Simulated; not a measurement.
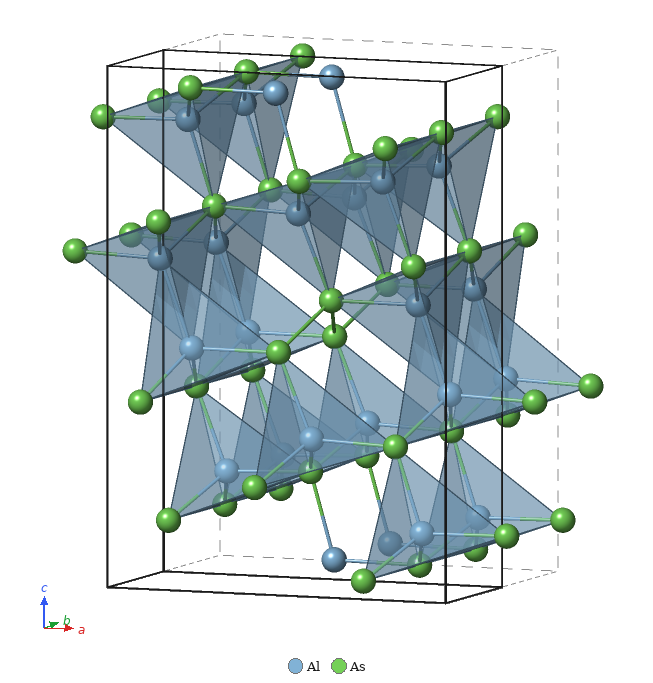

Drawn in the polyhedral manner and seen slightly off an axis. The picture spans 1×2×1 cells, one conventional unit cell being drawn with solid lines. Some atoms of the next cells are drawn as well.

Size of the cell: a = 9.921 Å, b = 4.050 Å, c = 14.260 Å, α = 90.00°, β = 90.00°, γ = 90.00°.

Bond cut-offs: Al–Al up to 2.84 Å, Al–As up to 3.11 Å, As–As up to 2.76 Å (cut-off distances).

The composition is AlAs.

Question: Does the bonding give isolated units, chains, sheets or a framework?

Answer: The bonds build a three-dimensional framework.

Question: How highly coordinated are the atoms?

Answer: Numbers of contacts at bonding distance: Al 4 and As 4.

It goes back to a structure based on an entry of the Crystallography Open Database. It was relaxed with DFT PBE, scalar-relativistic, plane waves, PAW under a constraint or pressure on the cell, so some stress remains.

Cost: the PBE cell relaxation behind this (24 atoms in its input) took 85 s (wall time) on 4 threads of AMD EPYC 9R45 (Zen 5), with a peak memory of 2.8 GiB. The host was shared with other jobs. The program was a development build.
